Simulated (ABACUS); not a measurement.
Run report: LiH, band-structure run

- system: LiH (Fm-3m, 2 atoms in the cell)
- method: Kohn-Sham DFT of a periodic cell, LDA, GBRV ultrasoft 1.5 LDA, no spin polarisation (ABACUS 3.10.1)

The structure derives from an entry of the Crystallography Open Database. It belongs to a series of runs on one base structure; here: bands on the converged density.

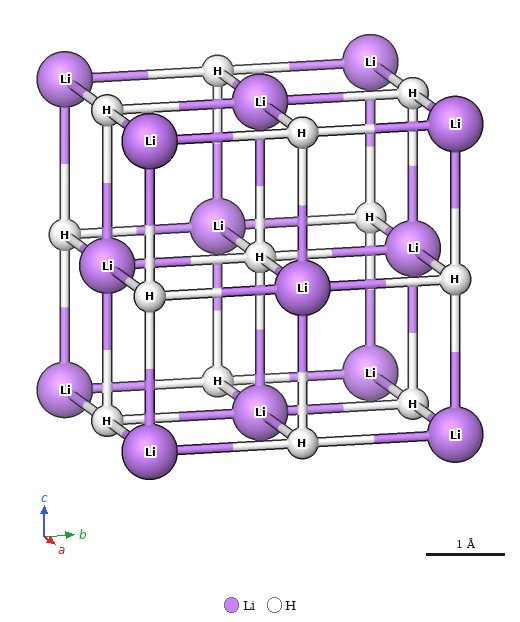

Figure 1. The input geometry (ball-and-stick view of the cell 4 times as large as that of the calculation, set on its symmetry axes, seen slightly off an axis). An atom can appear more than once, as a periodic image. Near neighbours in the periodic cell (some may lie outside the picture): Li has 6 H at 2.04 Å; H has 6 Li at 2.04 Å.

**Summary**

- outcome: converged
- space group (tolerance 0.01 Å): Fm-3m (225)
- electrons treated: 4
- gap on the band path: 2.65 eV
- hardware: 4 threads of AMD EPYC (Zen 5), 32 GiB of memory available, shared host
- wall time: 0.74 s (CPU time 2.8 s)
- peak memory: 0.36 GiB

**The input**
```
INPUT_PARAMETERS
suffix              LiH
calculation         nscf
basis_type          pw
pseudo_dir          ./
symmetry            -1
dft_functional      pz
ecutwfc             40.0
pseudo_rcut         10
nspin               1
nbands              12
ks_solver           dav
smearing_method     fd
smearing_sigma      0.00367493
scf_thr             1e-08
scf_nmax            100
mixing_type         broyden
mixing_beta         0.7
ecutrho             320.0
init_chg            file
pw_diag_thr         1e-07
out_band            1
kpar                4
```

**File STRU**
```
ATOMIC_SPECIES
Li 6.9400 li_lda_v1.4.uspp.F.UPF
H 1.0080 h_lda_v1.4.uspp.F.UPF

LATTICE_CONSTANT
1.8897261246

LATTICE_VECTORS
0.0000000000 2.0367500000 2.0367500000
2.0367500000 0.0000000000 2.0367500000
2.0367500000 2.0367500000 0.0000000000

ATOMIC_POSITIONS
Direct

Li
0.0
1
0.0000000000 0.0000000000 0.0000000000 1 1 1

H
0.0
1
0.5000000000 0.5000000000 0.5000000000 1 1 1
```

**File KPT**
```
K_POINTS
12
Line
0.00000000 0.00000000 0.00000000 10 // G
0.50000000 0.00000000 0.50000000 10 // X
0.50000000 0.25000000 0.75000000 10 // W
0.37500000 0.37500000 0.75000000 10 // K
0.00000000 0.00000000 0.00000000 10 // G
0.50000000 0.50000000 0.50000000 10 // L
0.62500000 0.25000000 0.62500000 10 // U
0.50000000 0.25000000 0.75000000 10 // W
0.50000000 0.50000000 0.50000000 10 // L
0.37500000 0.37500000 0.75000000 1 // K
0.62500000 0.25000000 0.62500000 10 // U
0.50000000 0.00000000 0.50000000 1 // X
```

Launch command:
```bash
OMP_NUM_THREADS=1 mpirun -np 4 abacus > log
```

**Log**
```
ABACUS v3.10.1

               Atomic-orbital Based Ab-initio Computation at UStc

 ------------------------------------------------------------------------------------

 READING GENERAL INFORMATION
                           global_out_dir = OUT.LiH/
                           global_in_card = INPUT
                               pseudo_dir = ./
                              orbital_dir =
                                    DSIZE = 4
                                    GSIZE = 1

 READING UNITCELL INFORMATION
                                    ntype = 2
                  lattice constant (Bohr) = 1.88973
              lattice constant (Angstrom) = 1

 READING ATOM TYPE 1
                               atom label = Li
                      L=0, number of zeta = 1
                      L=1, number of zeta = 1
                      L=2, number of zeta = 1
             number of atom for this type = 1

 READING ATOM TYPE 2
                               atom label = H
                      L=0, number of zeta = 1
                      L=1, number of zeta = 1
                      L=2, number of zeta = 1
             number of atom for this type = 1

                        TOTAL ATOM NUMBER = 2
DIRECT COORDINATES
    atom                   x                   y                   z     mag                  vx                  vy                  vz
taud_Li1            0.0000000000        0.0000000000        0.0000000000  0.0000        0.0000000000        0.0000000000        0.0000000000
taud_H1            0.5000000000        0.5000000000        0.5000000000  0.0000        0.0000000000        0.0000000000        0.0000000000

                          Volume (Bohr^3) = 114.035
                             Volume (A^3) = 16.8983

 Lattice vectors: (Cartesian coordinate: in unit of a_0)
                   +0            +2.03675            +2.03675
             +2.03675                  +0            +2.03675
             +2.03675            +2.03675                  +0
 Reciprocal vectors: (Cartesian coordinate: in unit of 2 pi/a_0)
            -0.245489           +0.245489           +0.245489
            +0.245489           -0.245489           +0.245489
            +0.245489           +0.245489           -0.245489
 The esolver type has been set to : ksdft_pw

                PAO radial cut off (Bohr) = 10

 Read in pseudopotential file is li_lda_v1.4.uspp.F.UPF
                     pseudopotential type = US
          exchange-correlation functional = PZ
                 nonlocal core correction = 0
                        valence electrons = 3
                                     lmax = 1
                           number of zeta = 3
                     number of projectors = 5
                           L of projector = 0
                           L of projector = 0
                           L of projector = 0
                           L of projector = 1
                           L of projector = 1
                PAO radial cut off (Bohr) = 10

 Read in pseudopotential file is h_lda_v1.4.uspp.F.UPF
                     pseudopotential type = US
          exchange-correlation functional = PZ
                 nonlocal core correction = 0
                        valence electrons = 1
                                     lmax = 0
                           number of zeta = 1
                     number of projectors = 2
                           L of projector = 0
                           L of projector = 0
     initial pseudo atomic orbital number = 6

 SETUP THE ELECTRONS NUMBER
            electron number of element Li = 3
      total electron number of element Li = 3
             electron number of element H = 1
       total electron number of element H = 1
            AUTOSET number of electrons:  = 4
                           occupied bands = 2
                                   NBANDS = 12
                                   NLOCAL = 18

%%%%%%%%%%%%%%%%%%%%%%%%%%%%%%%%%%%%%%%%%%%%%%%%%%%%%%%%%%%%%%%%%%%%%%%%%%%%%%%%%%%%%%%%%%%%%%%%%%%%%%%%%%
 Warning: the number of valence electrons in pseudopotential > 1 for Li: [He] 2s1
 Pseudopotentials with additional electrons can yield (more) accurate outcomes, but may be less efficient.
 If you're confident that your chosen pseudopotential is appropriate, you can safely ignore this warning.
%%%%%%%%%%%%%%%%%%%%%%%%%%%%%%%%%%%%%%%%%%%%%%%%%%%%%%%%%%%%%%%%%%%%%%%%%%%%%%%%%%%%%%%%%%%%%%%%%%%%%%%%%%

 SETUP THE PLANE WAVE BASIS
 energy cutoff for charge/potential (unit:Ry) = 160
            fft grid for charge/potential = [ 24, 24, 24 ]
                        fft grid division = [ 1, 1, 1 ]
        big fft grid for charge/potential = [ 32, 32, 32 ]
                                     nbxx = 32768
                                     nrxx = 13824

 SETUP PLANE WAVES FOR CHARGE/POTENTIAL
                    number of plane waves = 3839
                         number of sticks = 313

 PARALLEL PW FOR CHARGE/POTENTIAL
     PROC   COLUMNS(POT)             PW
        1            313           3839
 --------------- sum -------------------
        1            313           3839
                            number of |g| = 82
                                  max |g| = 14.2225
                                  min |g| = 0

 energy cutoff for dense charge/potential (unit:Ry) = 320
      fft grid for dense charge/potential = [ 32, 32, 32 ]
                                     nrxx = 32768

 SETUP PLANE WAVES FOR dense CHARGE/POTENTIAL
                    number of plane waves = 11017
                         number of sticks = 649

 PARALLEL PW FOR dense CHARGE/POTENTIAL
     PROC   COLUMNS(POT)             PW
        1            649          11017
 --------------- sum -------------------
        1            649          11017
                            number of |g| = 162
                                  max |g| = 28.9272
                                  min |g| = 0

----------- Double Check Mixing Parameters Begin ------------
mixing_type: broyden
mixing_beta: 0.7
mixing_gg0: 1
mixing_gg0_min: 0.1
mixing_ndim: 8
----------- Double Check Mixing Parameters End ------------

 SETUP K-POINTS
                                    nspin = 1
                                   nkstot = 102
K-POINTS DIRECT COORDINATES
 KPOINTS    DIRECT_X    DIRECT_Y    DIRECT_Z  WEIGHT
       1  0.00000000  0.00000000  0.00000000  1.0000
       2  0.05000000  0.00000000  0.05000000  1.0000
       3  0.10000000  0.00000000  0.10000000  1.0000
       4  0.15000000  0.00000000  0.15000000  1.0000
       5  0.20000000  0.00000000  0.20000000  1.0000
       6  0.25000000  0.00000000  0.25000000  1.0000
       7  0.30000000  0.00000000  0.30000000  1.0000
       8  0.35000000  0.00000000  0.35000000  1.0000
       9  0.40000000  0.00000000  0.40000000  1.0000
      10  0.45000000  0.00000000  0.45000000  1.0000
      11  0.50000000  0.00000000  0.50000000  1.0000
      12  0.50000000  0.02500000  0.52500000  1.0000
      13  0.50000000  0.05000000  0.55000000  1.0000
      14  0.50000000  0.07500000  0.57500000  1.0000
      15  0.50000000  0.10000000  0.60000000  1.0000
      16  0.50000000  0.12500000  0.62500000  1.0000
      17  0.50000000  0.15000000  0.65000000  1.0000
      18  0.50000000  0.17500000  0.67500000  1.0000
      19  0.50000000  0.20000000  0.70000000  1.0000
      20  0.50000000  0.22500000  0.72500000  1.0000
      21  0.50000000  0.25000000  0.75000000  1.0000
      22  0.48750000  0.26250000  0.75000000  1.0000
      23  0.47500000  0.27500000  0.75000000  1.0000
      24  0.46250000  0.28750000  0.75000000  1.0000
      25  0.45000000  0.30000000  0.75000000  1.0000
      26  0.43750000  0.31250000  0.75000000  1.0000
      27  0.42500000  0.32500000  0.75000000  1.0000
      28  0.41250000  0.33750000  0.75000000  1.0000
      29  0.40000000  0.35000000  0.75000000  1.0000
      30  0.38750000  0.36250000  0.75000000  1.0000
[... 72 further k points ...]

           k-point number in this process = 26
       minimum distributed K point number = 25

[... K-POINTS CARTESIAN COORDINATES: 26 rows ...]

[... K-POINTS DIRECT COORDINATES: 26 rows ...]

 SETUP PLANE WAVES FOR WAVE FUNCTIONS
     energy cutoff for wavefunc (unit:Ry) = 40
              fft grid for wave functions = [ 24, 24, 24 ]
                    number of plane waves = 725
                         number of sticks = 109

 PARALLEL PW FOR WAVE FUNCTIONS
     PROC   COLUMNS(POT)             PW
        1            109            725
 --------------- sum -------------------
        1            109            725

 SETUP NONLOCAL PSEUDOPOTENTIALS IN PLANE WAVE BASIS
 Li non-local projectors:
 projector 1 L=0
 projector 2 L=0
 projector 3 L=0
 projector 4 L=1
 projector 5 L=1
 H non-local projectors:
 projector 1 L=0
 projector 2 L=0
      TOTAL NUMBER OF NONLOCAL PROJECTORS = 11

 Init Non-Local PseudoPotential table :
 Init Non-Local-Pseudopotential done.

                                     npwx = 531

 Make real space PAO into reciprocal space.
       max mesh points in Pseudopotential = 625
     dq(describe PAO in reciprocal space) = 0.01
                                    max q = 763

 number of pseudo atomic orbitals for Li is 3
WARNING: norm of atomic wavefunction # 2 of atomic type Li is 0.999315, renormalized
WARNING: norm of atomic wavefunction # 3 of atomic type Li is 0.995764, renormalized

 number of pseudo atomic orbitals for H is 1
WARNING: norm of atomic wavefunction # 1 of atomic type H is 0.999995, renormalized

 -------------------------------------------
 NONSELF-CONSISTENT
 -------------------------------------------
                                 init_chg = file
 try to read charge from file
 Read in the charge density: OUT.LiH//LiH-CHARGE-DENSITY.restart

 PW ALGORITHM --------------- ION=   1  ELEC=   1--------------------------------
 k(1/102) Iter steps (avg)=12 threshold=1e-07
 k(2/102) Iter steps (avg)=12 threshold=1e-07
 k(3/102) Iter steps (avg)=13 threshold=1e-07
 k(4/102) Iter steps (avg)=15 threshold=1e-07
 k(5/102) Iter steps (avg)=15 threshold=1e-07
 k(6/102) Iter steps (avg)=16 threshold=1e-07
 k(7/102) Iter steps (avg)=15 threshold=1e-07
 k(8/102) Iter steps (avg)=16 threshold=1e-07
 k(9/102) Iter steps (avg)=15 threshold=1e-07
 k(10/102) Iter steps (avg)=18 threshold=1e-07
 k(11/102) Iter steps (avg)=17 threshold=1e-07
 k(12/102) Iter steps (avg)=19 threshold=1e-07
 k(13/102) Iter steps (avg)=19 threshold=1e-07
 k(14/102) Iter steps (avg)=17 threshold=1e-07
 k(15/102) Iter steps (avg)=17 threshold=1e-07
 k(16/102) Iter steps (avg)=16 threshold=1e-07
 k(17/102) Iter steps (avg)=15 threshold=1e-07
 k(18/102) Iter steps (avg)=14 threshold=1e-07
 k(19/102) Iter steps (avg)=14 threshold=1e-07
 k(20/102) Iter steps (avg)=14 threshold=1e-07
 k(21/102) Iter steps (avg)=13 threshold=1e-07
 k(22/102) Iter steps (avg)=14 threshold=1e-07
 k(23/102) Iter steps (avg)=14 threshold=1e-07
 k(24/102) Iter steps (avg)=16 threshold=1e-07
 k(25/102) Iter steps (avg)=16 threshold=1e-07
 k(26/102) Iter steps (avg)=17 threshold=1e-07
[... levels at 26 k points of this process ...]

 Density error is 0.00000000000
                          Error Threshold = 1.00000000000e-07
----------------------------------------------------------
     Energy           Rydberg                 eV
----------------------------------------------------------
 E_KohnSham     -15.4204859254       -209.8064745141
 E_KS(sigma->0) -15.4204859254       -209.8064745141
 E_Harris       -15.4204859254       -209.8064745141
 E_band         -6.5277456426        -88.8145358345
 E_one_elec     -8.0023482411        -108.8775334592
 E_Hartree      3.3037462661         44.9497739655
 E_xc           -3.9164301393        -53.2857657128
 E_Ewald        -6.8054538112        -92.5929493075
 E_entropy(-TS) -0.0000000000        -0.0000000001
 E_descf        0.0000000000         0.0000000000
 E_exx          0.0000000000         0.0000000000
 E_Fermi        0.1060326060         1.4426476153
----------------------------------------------------------

 charge density convergence is achieved
 final etot is -209.80647451 eV
 EFERMI = 1.4426476153 eV

 STATE ENERGY(eV) AND OCCUPATIONS    NSPIN == 1
 1/26 kpoint (Cartesian) = 0.0000 0.0000 0.0000 (531 pws)
       1       -43.0990      0.0196078
       2       -5.00981      0.0196078
       3        15.8822        0.00000
       4        17.2992        0.00000
       5        17.2992        0.00000
       6        17.2992        0.00000
       7        22.0572        0.00000
       8        22.0572        0.00000
       9        22.0572        0.00000
      10        23.6187        0.00000
      11        28.0177        0.00000
      12        28.0177        0.00000

 2/26 kpoint (Cartesian) = 0.0000 0.024549 0.0000 (523 pws)
       1       -43.0975      0.0196078
       2       -4.95207      0.0196078
       3        15.4664        0.00000
       4        16.8018        0.00000
       5        16.8018        0.00000
       6        17.6279        0.00000
       7        20.9547        0.00000
       8        22.7052        0.00000
       9        22.7052        0.00000
      10        24.9023        0.00000
      11        26.2953        0.00000
      12        28.1328        0.00000

 3/26 kpoint (Cartesian) = 0.0000 0.049098 0.0000 (503 pws)
       1       -43.0934      0.0196078
       2       -4.77771      0.0196078
       3        14.6257        0.00000
       4        15.7624        0.00000
       5        15.7624        0.00000
       6        18.0343        0.00000
       7        19.4915        0.00000
       8        24.1778        0.00000
       9        24.1778        0.00000
      10        24.5827        0.00000
      11        26.9091        0.00000
      12        28.4963        0.00000

 4/26 kpoint (Cartesian) = 0.0000 0.073647 0.0000 (504 pws)
       1       -43.0870      0.0196078
       2       -4.48354      0.0196078
       3        13.5122        0.00000
       4        14.6401        0.00000
       5        14.6401        0.00000
       6        17.9724        0.00000
       7        18.1590        0.00000
       8        24.0383        0.00000
       9        25.9345        0.00000
      10        25.9345        0.00000
      11        29.1475        0.00000
      12        29.1873        0.00000

 5/26 kpoint (Cartesian) = 0.0000 0.098196 0.0000 (496 pws)
       1       -43.0790      0.0196078
       2       -4.06498      0.0196078
       3        12.0739        0.00000
       4        13.5944        0.00000
       5        13.5944        0.00000
       6        16.9941        0.00000
       7        17.5249        0.00000
       8        24.6906        0.00000
       9        27.6061        0.00000
      10        27.6061        0.00000
      11        30.4117        0.00000
      12        30.4117        0.00000

 6/26 kpoint (Cartesian) = 0.0000 0.12274 0.0000 (480 pws)
       1       -43.0702      0.0196078
       2       -3.51722      0.0196078
       3        10.3701    5.61326e-80
       4        12.6795        0.00000
       5        12.6795        0.00000
       6        16.0049        0.00000
       7        17.1080        0.00000
       8        26.0631        0.00000
       9        28.9531        0.00000
      10        28.9531        0.00000
      11        32.3178        0.00000
      12        32.3477        0.00000

[... levels at 20 further k points ...]

 --------------------------------------------
 !FINAL_ETOT_IS -209.8064745141251 eV
 --------------------------------------------

 Output bands in file: OUT.LiH/BANDS_1.dat
```

**Standard output**
```
ABACUS v3.10.1

               Atomic-orbital Based Ab-initio Computation at UStc

%%%%%%%%%%%%%%%%%%%%%%%%%%%%%%%%%%%%%%%%%%%%%%%%%%%%%%%%%%%%%%%%%%%%%%%%%%%%%%%%%%%%%%%%%%%%%%%%%%%%%%%%%
 Warning: the number of valence electrons in pseudopotential > 1 for Li: [He] 2s1
 Pseudopotentials with additional electrons can yield (more) accurate outcomes, but may be less efficient.
 If you're confident that your chosen pseudopotential is appropriate, you can safely ignore this warning.
%%%%%%%%%%%%%%%%%%%%%%%%%%%%%%%%%%%%%%%%%%%%%%%%%%%%%%%%%%%%%%%%%%%%%%%%%%%%%%%%%%%%%%%%%%%%%%%%%%%%%%%%%

 UNIFORM GRID DIM        : 24 * 24 * 24
 UNIFORM GRID DIM(BIG)   : 32 * 32 * 32
 UNIFORM GRID DIM(DENSE) : 32 * 32 * 32
 ---------------------------------------------------------
 ---------------------------------------------------------
 SPIN    KPOINTS         PROCESSORS  THREADS
 1       102             4           4
 ---------------------------------------------------------
 Use plane wave basis
 ---------------------------------------------------------
 ELEMENT NATOM       XC
 Li      1
 H       1
 ---------------------------------------------------------
 Initial plane wave basis and FFT box
 ---------------------------------------------------------
 -------------------------------------------
 NONSELF-CONSISTENT :
 -------------------------------------------
 START CHARGE      : file
 ITER       ETOT/eV          EDIFF/eV         DRHO     TIME/s
 DA1     -2.09806475e+02   0.00000000e+00   0.0000e+00   0.44
```
